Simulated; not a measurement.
Zr$_{15}$VO$_{32}$: geometry relaxation (part 1 of 7)

Zr$_{15}$VO$_{32}$ (defect cell, 48 atoms in the cell), computed with DFT PBE, scalar-relativistic, plane waves, PAW, spin-polarised.

The structure derives from a Materials Project entry. It belongs to a series of runs on one base structure; here: V on a Zr site (a), charge +0, atoms relaxed at the host's cell.

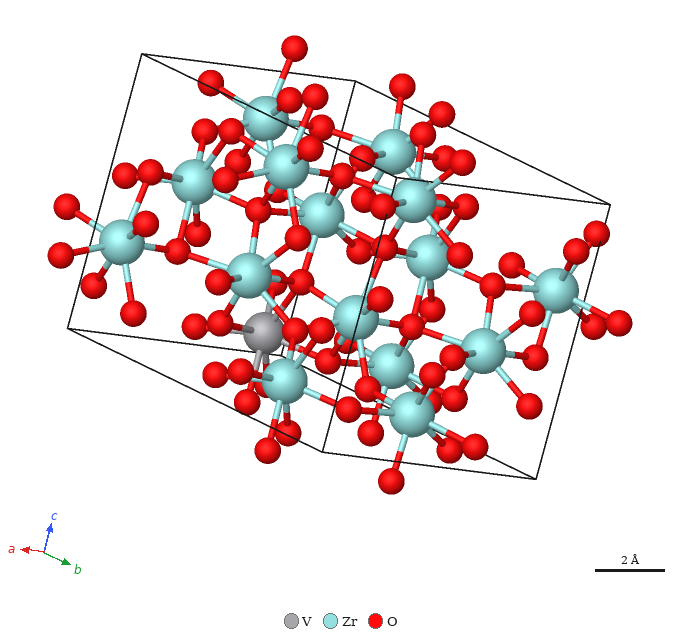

Fig. 1: The starting structure (ball-and-stick view of the cell of the calculation, seen at an oblique angle; bonded neighbours outside the cell are drawn too). An atom can appear more than once, as a periodic image.

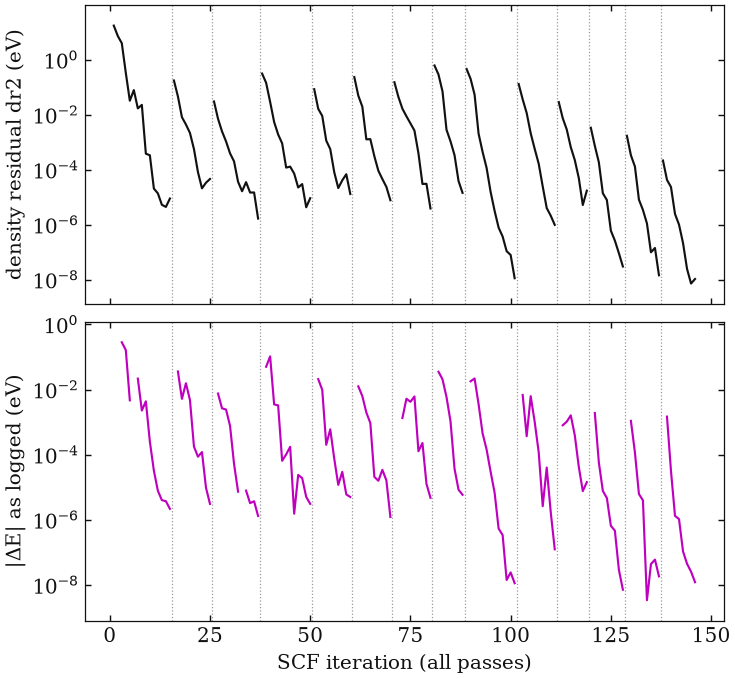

Fig. 2: Convergence of the self-consistent field: density residual dr2 and size of the energy change against the SCF iteration. The dotted lines part the SCF passes of the relaxation: geometry steps, rejected trials and re-solves on a re-selected basis. The 14 passes take 8 to 15 iterations each, 146 in all.

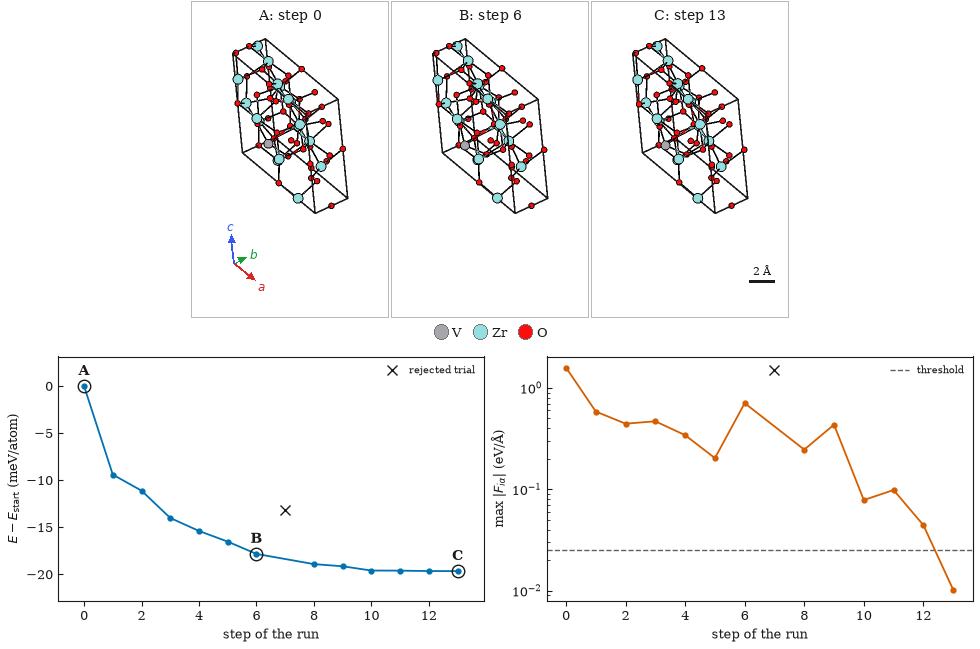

Fig. 3: Frames of the relaxation (ball-and-stick view of the cell of the calculation (origin shifted), seen slightly off an axis) above the curves, on which the letters mark them (the first geometry is step 0 here and step 1 in the log).

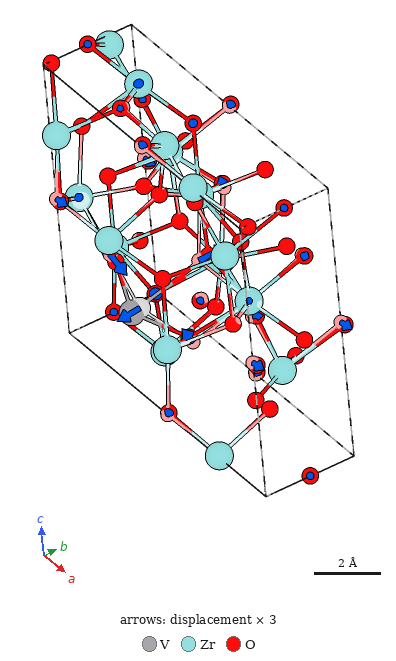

Fig. 4: Start (faint) and end (solid) with the displacements as blue arrows, magnified 3 times (ball-and-stick view of the cell of the calculation (origin shifted), seen slightly off an axis). The energy falls by 19.7 meV per atom in 13 geometry steps. Largest force component: 1.6 eV/Å at the start, 0.01 eV/Å at the end. The line search rejected the trial step at point 7 (counted from 0) and went back. The atom that moves furthest is O32 (0.34 Å). By element the largest moves are O 0.34 Å, V 0.29 Å, Zr 0.12 Å. The cell stays as it was. Distances before and after: V1–O32 2.300 → 2.909 Å, V1–O26 2.045 → 1.733 Å, Zr10–O26 2.160 → 2.426 Å, Zr6–O26 2.182 → 2.424 Å. Among the angles that change: V1–O17–Zr12 110.7° → 123.6°, V1–O39–Zr8 107.9° → 120.3°, V1–O32–Zr16 125.1° → 113.5°. (Atoms are counted from 1 in the order of the input.)

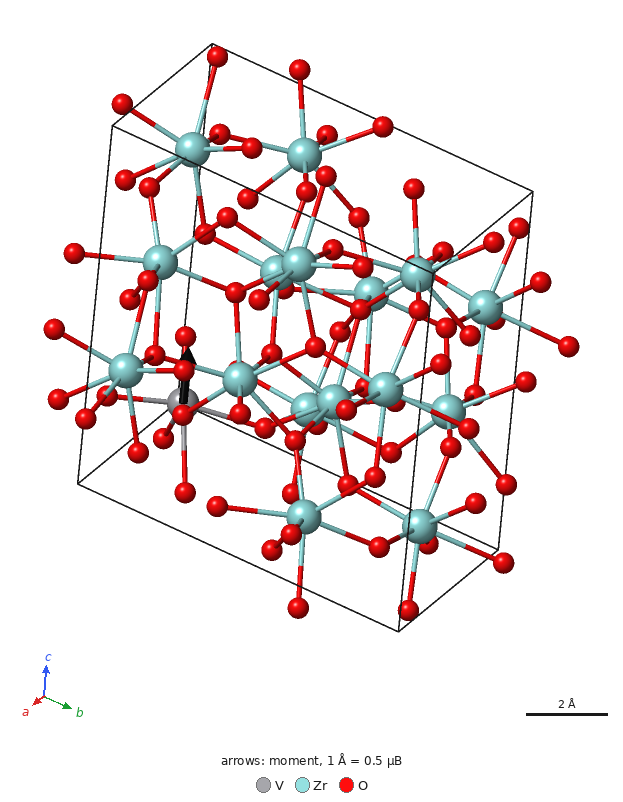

Fig. 5: Magnetic moments of the sites as black arrows (ball-and-stick view of the cell of the calculation, seen slightly off an axis; bonded neighbours outside the cell are drawn too); small moments hardly show. The run is collinear, so the axis drawn is arbitrary. Site moments: V1 (0.72 μB); O26 (−0.05 μB). They are counted near the atoms and needn't add up to the moment of the cell. Atoms are counted from 1 in the order of the input.

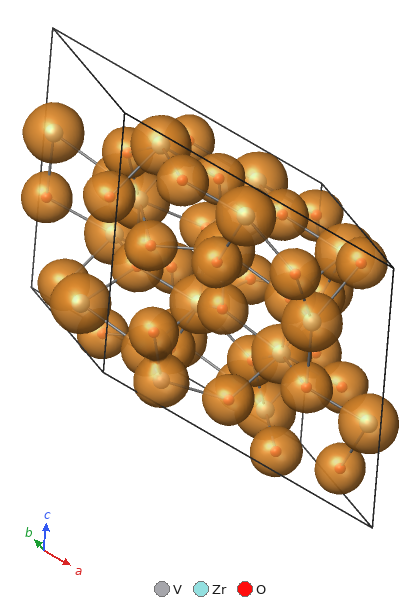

Fig. 6: Isosurface of the valence pseudo-density at 1 e/Å³ (orange), seen slightly off an axis. Sticks mark near contacts. The outline is the calculation cell. At this value the density breaks into separate islands; it holds about 65 % of the electrons treated as valence (semicore included). It is pinched off along the Zr–O (2.02 Å), V–O (1.95 Å) and Zr–O (2.06 Å) contacts. On the grid the lowest density along these lines, outside the cores, is 1.3 e/Å³ (V–O, 1.73 Å), 0.8 e/Å³ (Zr–O, 2.02 Å), 0.7 e/Å³ (V–O, 1.95 Å) and 0.72 e/Å³ (Zr–O, 2.06 Å). The plotted fields are those of the smooth pseudo-waves, so they aren't physical inside the PAW spheres.

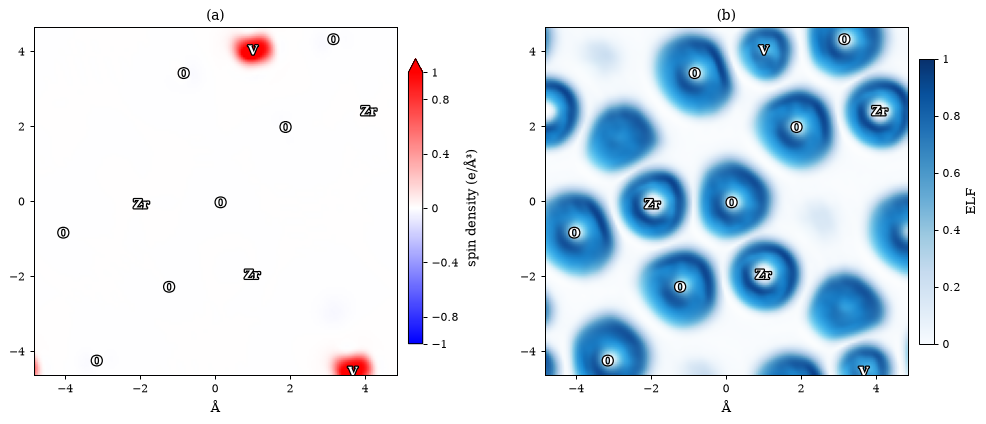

Fig. 7: (a) magnetisation density (up minus down); (b) ELF on the (100) plane of the calculation cell. The section cuts through V, Zr and O sites. V–O (1.95 Å): the ELF is about 0.20 at the midpoint. Zr–O (2.12 Å): the ELF peaks at about 0.85 in the valence shell of O, 0.6 Å from its nucleus, and drops to about 0.20 between the two atoms. Zr–O (2.22 Å): the ELF peaks at about 0.85 in the valence shell of O, 0.6 Å from its nucleus, and drops to about 0.15 between the two atoms. The strong features right at V and Zr lie inside the PAW spheres (semicore, d or f shells) and say nothing about bonding. The largest spin moments sit on V: +0.7 μB in one cell of 48 atoms. The cell of the calculation (48 atoms) carries 1.0 μB net.

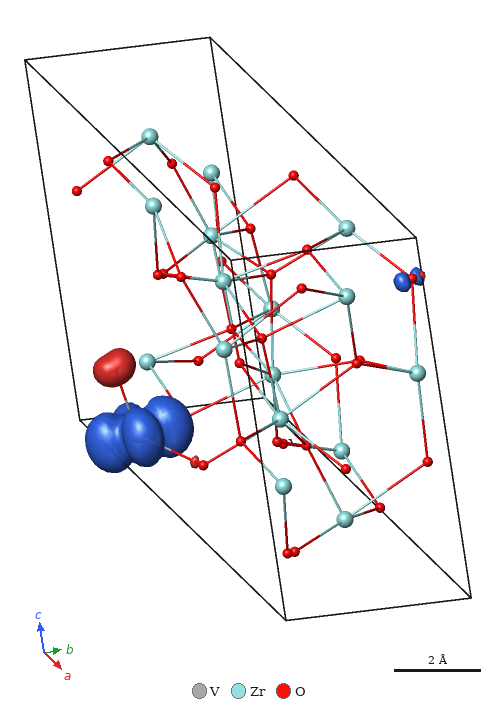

Fig. 8: Isosurfaces of the magnetisation density (up minus down) at +0.04 (blue) and −0.04 e/Å³ (red), seen at an oblique angle. Sticks mark near contacts. The outline is the calculation cell. The largest spin moments sit on V: +0.7 μB in one cell of 48 atoms. The cell of the calculation (48 atoms) carries 1.0 μB net.

The input that produced these results follows, with the program's output.

**Input file**
```yaml
crystal:
  lattice:
    - [5.3237934916, -5.0980965199, -5.1279674169]
    - [-5.3237934916, -5.0980965199, 5.1279674169]
    - [-5.3237934916, 5.0980965199, -5.1279674169]
  atoms:
    - { symbol: V, position: [0.2579322456, 0.117580248, 0.1097479897], spin: 2.0 }
    - { symbol: Zr, position: [0.7579322456, 0.117580248, 0.6097479897] }
    - { symbol: Zr, position: [0.7579322456, 0.617580248, 0.1097479897] }
    - { symbol: Zr, position: [0.2579322456, 0.617580248, 0.6097479897] }
    - { symbol: Zr, position: [0.4921677417, 0.1018157441, 0.8597479897] }
    - { symbol: Zr, position: [0.9921677417, 0.1018157441, 0.3597479897] }
    - { symbol: Zr, position: [0.9921677417, 0.6018157441, 0.8597479897] }
    - { symbol: Zr, position: [0.4921677417, 0.6018157441, 0.3597479897] }
    - { symbol: Zr, position: [0.7421677417, 0.882419752, 0.8903519976] }
    - { symbol: Zr, position: [0.2421677417, 0.882419752, 0.3903519976] }
    - { symbol: Zr, position: [0.2421677417, 0.382419752, 0.8903519976] }
    - { symbol: Zr, position: [0.7421677417, 0.382419752, 0.3903519976] }
    - { symbol: Zr, position: [0.5079322456, 0.8981842559, 0.1403519976] }
    - { symbol: Zr, position: [0.0079322456, 0.8981842559, 0.6403519976] }
    - { symbol: Zr, position: [0.0079322456, 0.3981842559, 0.1403519976] }
    - { symbol: Zr, position: [0.5079322456, 0.3981842559, 0.6403519976] }
    - { symbol: O, position: [0.5165552462, 0.1543020711, 0.1362523759] }
    - { symbol: O, position: [0.0165552462, 0.1543020711, 0.6362523759] }
    - { symbol: O, position: [0.0165552462, 0.6543020711, 0.1362523759] }
    - { symbol: O, position: [0.5165552462, 0.6543020711, 0.6362523759] }
    - { symbol: O, position: [0.23021893, 0.8502898993, 0.015464441] }
    - { symbol: O, position: [0.73021893, 0.8502898993, 0.515464441] }
    - { symbol: O, position: [0.73021893, 0.3502898993, 0.015464441] }
    - { symbol: O, position: [0.23021893, 0.3502898993, 0.515464441] }
    - { symbol: O, position: [0.6651745416, 0.0352455109, 0.765464441] }
    - { symbol: O, position: [0.1651745416, 0.0352455109, 0.265464441] }
    - { symbol: O, position: [0.1651745416, 0.5352455109, 0.765464441] }
    - { symbol: O, position: [0.6651745416, 0.5352455109, 0.265464441] }
    - { symbol: O, position: [0.4819503048, 0.8696971297, 0.8862523759] }
    - { symbol: O, position: [0.9819503048, 0.8696971297, 0.3862523759] }
    - { symbol: O, position: [0.9819503048, 0.3696971297, 0.8862523759] }
    - { symbol: O, position: [0.4819503048, 0.3696971297, 0.3862523759] }
    - { symbol: O, position: [0.48021893, 0.9647544891, 0.3799290307] }
    - { symbol: O, position: [0.98021893, 0.9647544891, 0.8799290307] }
    - { symbol: O, position: [0.98021893, 0.4647544891, 0.3799290307] }
    - { symbol: O, position: [0.48021893, 0.4647544891, 0.8799290307] }
    - { symbol: O, position: [0.7319503048, 0.8456979289, 0.1122531751] }
    - { symbol: O, position: [0.2319503048, 0.8456979289, 0.6122531751] }
    - { symbol: O, position: [0.2319503048, 0.3456979289, 0.1122531751] }
    - { symbol: O, position: [0.7319503048, 0.3456979289, 0.6122531751] }
    - { symbol: O, position: [0.9151745416, 0.1497101007, 0.1299290307] }
    - { symbol: O, position: [0.4151745416, 0.1497101007, 0.6299290307] }
    - { symbol: O, position: [0.4151745416, 0.6497101007, 0.1299290307] }
    - { symbol: O, position: [0.9151745416, 0.6497101007, 0.6299290307] }
    - { symbol: O, position: [0.7665552462, 0.1303028703, 0.3622531751] }
    - { symbol: O, position: [0.2665552462, 0.1303028703, 0.8622531751] }
    - { symbol: O, position: [0.2665552462, 0.6303028703, 0.3622531751] }
    - { symbol: O, position: [0.7665552462, 0.6303028703, 0.8622531751] }
  host:
    lattice:
      - [5.3237934916, 0.0, 0.0]
      - [0.0, 5.0980965199, 0.0]
      - [0.0, 0.0, 5.1279674169]
    atoms:
      - { symbol: Zr, position: [0.0306040079, 0.7342354961, 0.7499000127] }
      - { symbol: Zr, position: [0.5306040079, 0.2657645039, 0.7499000127] }
      - { symbol: Zr, position: [0.9693959921, 0.2657645039, 0.2499000127] }
      - { symbol: Zr, position: [0.4693959921, 0.7342354961, 0.2499000127] }
      - { symbol: O, position: [0.2260007992, 0.4653950586, 0.501494449] }
      - { symbol: O, position: [0.3644645898, 0.9349556116, 0.6046065283] }
      - { symbol: O, position: [0.8644645898, 0.0650443884, 0.6046065283] }
      - { symbol: O, position: [0.7260007992, 0.5346049414, 0.501494449] }
      - { symbol: O, position: [0.1355354102, 0.9349556116, 0.1046065283] }
      - { symbol: O, position: [0.7739992008, 0.5346049414, 0.001494449] }
      - { symbol: O, position: [0.6355354102, 0.0650443884, 0.1046065283] }
      - { symbol: O, position: [0.2739992008, 0.4653950586, 0.001494449] }
basis:
  ecutwfc: 420
  xc_grid: 2
kpoints:
  mp_grid: { grid: [2, 2, 2], shift: [0.5, 0.5, 0.5] }
hamiltonian:
  xc: pbe
scf:
  occupations: { method: gaussian, width: 0.01 }
output:
  forces: true
  stress: false
  eigenvalues: true
  populations: true
  charged_corrections:
    defect_position: [0.25793225, 0.11758025, 0.10974799]
    epsilon: [[24.1194, 0.0, 0.0], [0.0, 32.312, 0.0], [0.0, 0.0, 30.5093]]
  write_density: true
  write_potential: true
  elf: true
  volumetric_format: npy
magnetization:
  spin_polarized: true
relax:
  adjacent_minimum: "off"
  f_tol: 0.025
  max_steps: 45
```

Launch command:
```bash
dft run input.yaml --threads 4 --pin off --max-ram 10240MiB --backend cpu --events-out ev --progress --plain --runs-dir out
```

**The program's output**
```
Engine: dft, x86_64-unknown-linux-gnu
Pseudopotentials: kind: paw
Pseudopotential: V, paw, valence charge 13, recommended cutoff 420 eV (normal), V.paw
Pseudopotential: Zr, paw, valence charge 12, recommended cutoff 420 eV (normal), Zr.paw
Pseudopotential: O, paw, valence charge 6, recommended cutoff 420 eV (normal), O.paw
Functional definition: PBE
  parameter kappa = 0.804
  parameter beta = 0.06672455060314922
  exchange = pbe_x(kappa = kappa, mu = beta*pi^2/3)
  correlation = pbe_c(beta = beta)
Crystal: 48 atoms, lattice volume = 556.717 Å³
Basis set: ecut = 420 eV, 10829 PW (Γ), exchange–correlation on 128×128×128 points (8 copies of the dense FFT grid, shifted against one another)
Bands: 242, of which v1, the nominal top of the filled ones, is band 193 counted from 1 (192 counted from 0)
Symmetry: 1 space group operations
Space group: P1 (ITA 1), of the structure as read, at distance tolerance 8.2e-5 Å
Magnetic group: BNS 1.1 (UNI 1), of the structure as read, at distance tolerance 8.2e-5 Å
k-points: 4 of 8 (time reversal used)
Non-local potential: V, projectors of the file, l = 0: 3, l = 1: 2, l = 2: 3, l = 3: 1
Non-local potential: Zr, projectors of the file, l = 0: 3, l = 1: 2, l = 2: 2, l = 3: 2
Non-local potential: O, projectors of the file, l = 0: 2, l = 1: 2, l = 2: 1
PAW form: soft (Blöchl's): semilocal exchange-correlation on the pseudo side does not see the compensation charge
PAW one-centre angular grid: V, 590 points (default); XC on 64 Gauss nodes
PAW one-centre angular grid: Zr, 590 points (default); XC on 64 Gauss nodes
PAW one-centre angular grid: O, 110 points (default); XC on 64 Gauss nodes
Initial density: superposition of atomic densities (chi_scale 0.1, normalization cell, long waves kept (reshape's long-wave potential 0.08 eV rms))
Starting moments: Σ|m| = 2 μB on 1 of 48 sites
Initial wavefunctions: pseudopotential atomic-orbital guess
Functional: x = pbe(κ = 0.804, μ = 0.2195149727645171), c = pbe(β = 0.06672455060314922)
```
